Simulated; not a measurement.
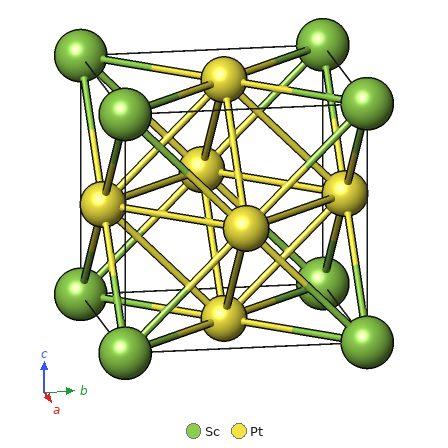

System: ScPt₃, space group Pm-3m (No. 221). The picture shows the conventional cell.

The given structure:
```yaml
crystal:
  lattice:
    - [3.95400, 0.00000, 0.00000]
    - [0.00000, 3.95400, 0.00000]
    - [0.00000, 0.00000, 3.95400]
  atoms:
    - { symbol: Sc, position: [0.00000, 0.00000, 0.00000] }
    - { symbol: Pt, position: [0.00000, 0.50000, 0.50000] }
    - { symbol: Pt, position: [0.50000, 0.00000, 0.50000] }
    - { symbol: Pt, position: [0.50000, 0.50000, 0.00000] }
```

How it was computed, with an electronic-structure code: periodic Kohn-Sham DFT of a crystal at fixed atoms, scaled to the stated factor times the given cell; pressure positive in compression, energy less spherical unpolarised free atoms. Level: PBEsol.

method all-electron LAPW; relativity scalar; k mesh 9×9×9; occupations Fermi–Dirac; smearing width 0.03 eV; basis error target 0.5 (meV/atom); nucleus Gaussian.

V(given) is 15.45 Å³/atom.

Describe the result: the energy less free atoms and pressure against V/V(given). The V/V(given) takes the values 0.94, 0.98, 1.00, 1.01, 1.04.

A third-order Birch–Murnaghan fit gives V0 = 15.44 Å³/atom, B0 = 228 GPa and B′ = 5.0. The energy less free atoms is −7.4783 eV/atom at V/V(given) 0.94 and −7.5041 eV/atom at 1.04; the lowest computed point is at V/V(given) 1.00 (−7.5213 eV/atom), and no other minimum shows among the points. The pressure falls from 16.1 GPa at V/V(given) 0.94 to −8.3 GPa at 1.04, and changes sign near 1.00.

```csv
V/V(given),energy less free atoms (eV/atom),pressure (GPa)
0.94,-7.4783,16.1
0.98,-7.5172,4.6
1.00,-7.5213,-0.3
1.01,-7.5199,-2.5
1.04,-7.5041,-8.3
```

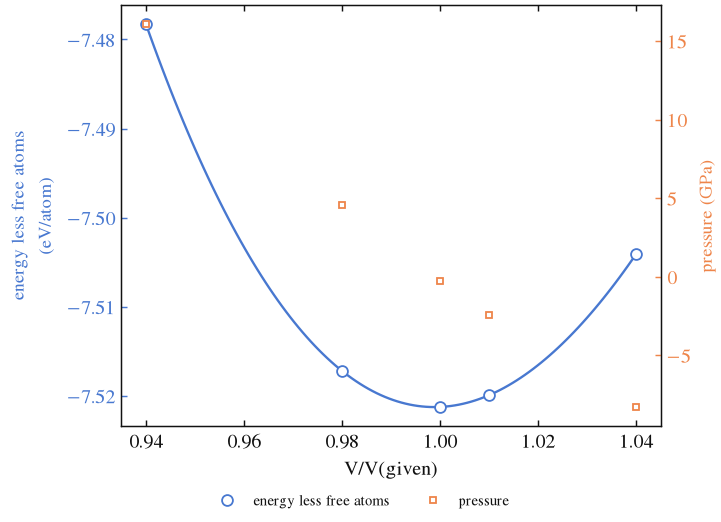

Limits of the calculation: no spin-orbit coupling on heavy atoms.

Time and hardware: 5 timed runs behind this (inputs of 4 atoms) took 1.9 to 2.9 min of wall time each (median 2 min), on one thread of Arm Neoverse V1. Launch command: `dft run input.yaml --threads 1 --pin off --max-ram 4096MiB --backend cpu --events-out ev --progress --plain --runs-dir out`. The hosts were shared with other jobs. The program was a development build.
